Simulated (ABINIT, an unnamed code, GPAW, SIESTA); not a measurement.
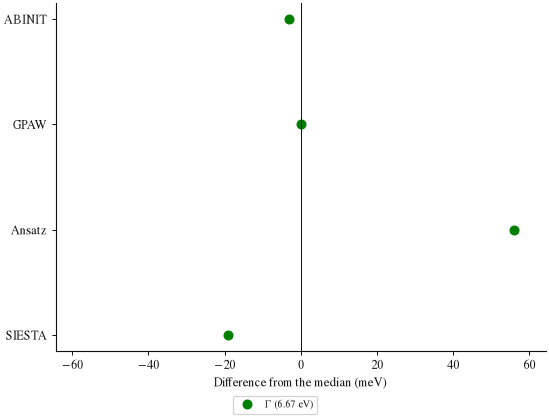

Lowest conduction level at Γ, counted from the valence-band top at Γ, for cubic perovskite-type BaLiF₃, space group Pm-3m, 5 atoms in the cell; cubic a = 3.989 Å. Four programs ran PBE (no spin polarisation, no spin-orbit coupling) on the same cell and 7×7×7 k mesh. The plot shows each result less the median of the plane-wave runs, which the legend gives.

**What spread should one expect between these programs?**

The plane-wave programs (unnamed code, ABINIT and GPAW) agree within 60 meV at this point; their potentials differ as well, also in the shells treated as valence.

| program | kind | valence electrons | Γ (eV) |
| --- | --- | --- | --- |
| SIESTA | local basis | 34 | 6.654 |
| unnamed code | plane waves | 34 | 6.729 |
| GPAW | plane waves | 32 | 6.673 |
| ABINIT | plane waves | 34 | 6.670 |

Settings. PseudoDojo 0.4 standard (PBE files), Fermi-Dirac smearing of 0.05 eV (SIESTA 5.4.2). Unnamed-code PAW, 420 eV cutoff, Fermi-Dirac smearing of 0.05 eV (unnamed code). GPAW PAW data sets (gpaw-data 1.2.1), 800 eV cutoff, Fermi-Dirac smearing of 0.05 eV (GPAW 26.7.0). JTH PAW PBE v2.0, 626 eV cutoff, Fermi-Dirac smearing of 0.05 eV (ABINIT 10.8.3 (patched build)).

LDA, GGA and most meta-GGA functionals understate gaps. The cell comes from a database of computed structures, and whether it is the stable form of this composition wasn't checked. SIESTA: the basis of atomic orbitals isn't converged, which shifts gaps and empty levels.

Wall time of the runs with 5 atoms in the input: PBE single point in the unnamed code, 0.85 s on 2 threads. They ran on various AMD EPYC and Arm Neoverse processors. Time covers all that its run computed. The hosts were shared with other jobs. The unnamed code was a development build.
